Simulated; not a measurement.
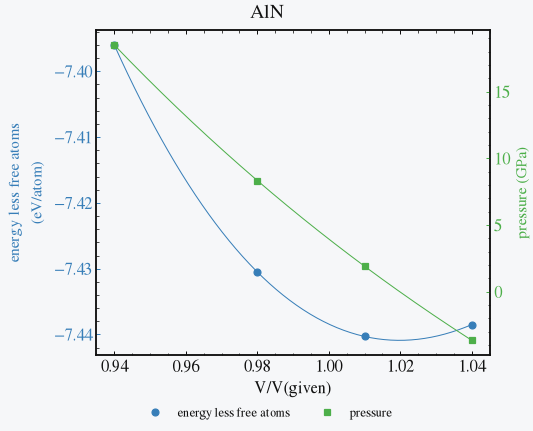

The figure shows the energy less free atoms and pressure against V/V(given) for AlN, space group P6_3mc (No. 186).

Cell as given: a = 3.111 Å, b = 3.111 Å, c = 4.978 Å, α = 90.00°, β = 90.00°, γ = 120.00°; 4 atoms.

Computed with an electronic-structure code: periodic Kohn-Sham DFT of a crystal at fixed atoms, scaled to the stated factor times the given cell; pressure positive in compression, energy less spherical unpolarised free atoms. Level: PBE.

method all-electron LAPW; relativity scalar; k mesh 11×11×6; occupations Fermi–Dirac; smearing width 0.02 eV; basis error target 1 (meV/atom); nucleus Gaussian.

V(given) is 10.43 Å³/atom.

> At which V/V(given) is the energy less free atoms least?

The lowest computed point is at V/V(given) 1.01 (−7.4403 eV/atom), and no other minimum shows among the points.

> How does the pressure vary with V/V(given)?

It falls from 18.5 GPa at V/V(given) 0.94 to −3.6 GPa at 1.04, and changes sign near 1.02.

Limits of the calculation: the atomic fractions, and in a volume scan the shape, are frozen while scaling, which makes layered, chain and framework solids too stiff.

Cost: 4 timed runs behind this (inputs of 4 atoms) took 19 to 20 s of wall time each, on one thread of Intel Xeon 6975P-C (Granite Rapids). Launch command: `dft run input.yaml --threads 1 --pin off --max-ram 4096MiB --backend cpu --events-out ev --progress --plain --runs-dir out`. The hosts were shared, and the program was a development build.
